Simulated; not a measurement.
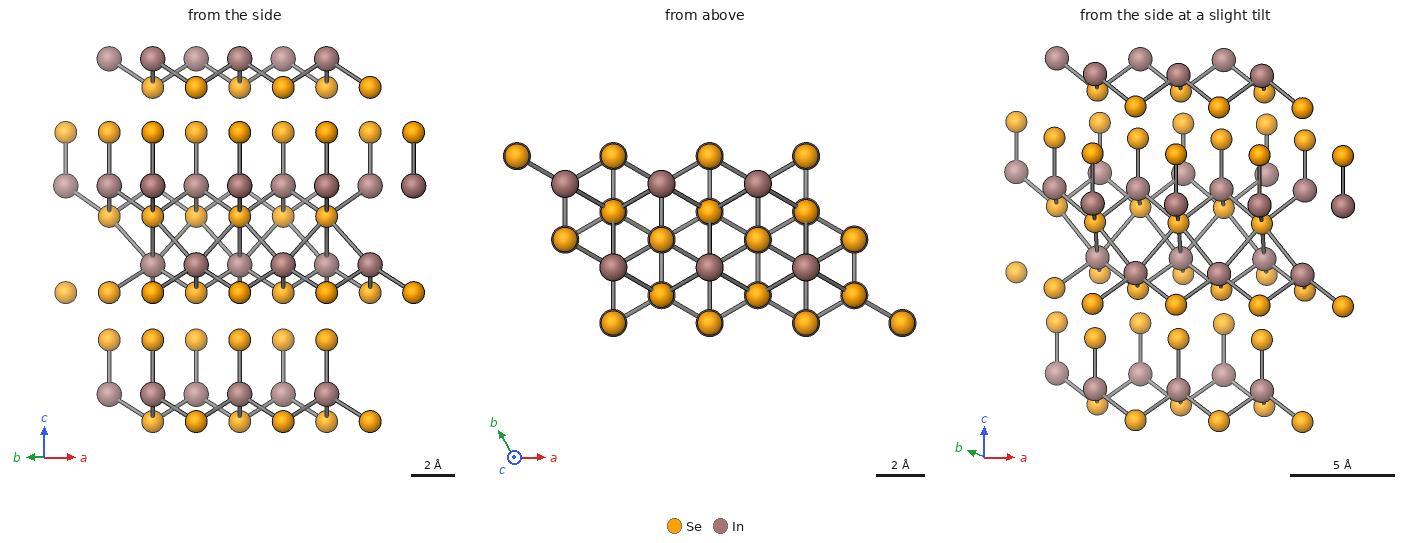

A ball-and-stick picture of a periodic slab, seen from the side, from above and from the side at a slight tilt. The surface normal points up in side views; the vacuum is left out. 3×2 cells are drawn in the plane, with atoms at the edges repeated.

The cell holds 4 In, 6 Se. The slab was cut from bulk In2Se3 (R3m).

> Are the two faces alike, and what ends them?

The top face ends in In, the bottom face in Se. The faces differ, so the slab can carry a dipole.

> What height do the atoms span?

About 17 Å from the lowest to the highest atom.

> What is the stacking of atomic planes, top to bottom?

Ten planes: In / Se / Se / In / Se / In / Se / Se / In / Se.

> Which lattice plane is parallel to the surface?

(0 0 1).

All computed values are from DFT PBE+D3(BJ), scalar-relativistic, plane waves, PAW. Settings: wavefunction cutoff 420 eV, k-points on a 9×9×1 grid, Gaussian smearing of 0.1 eV, no spin polarisation.

> What is the work function on either side?

3.74 eV at the top and 5.40 eV at the bottom.

Source of the structure: a structure based on an entry of the Crystallography Open Database, from which, or from its relaxed cell, a slab was cut. The atoms were relaxed in a fixed cell with DFT PBE+D3(BJ), scalar-relativistic, plane waves, PAW.

Cost: the PBE+D3(BJ) relaxation behind this (10 atoms in its input) needed 4 min (wall time) on one thread (processor not recorded). The program was a development build.
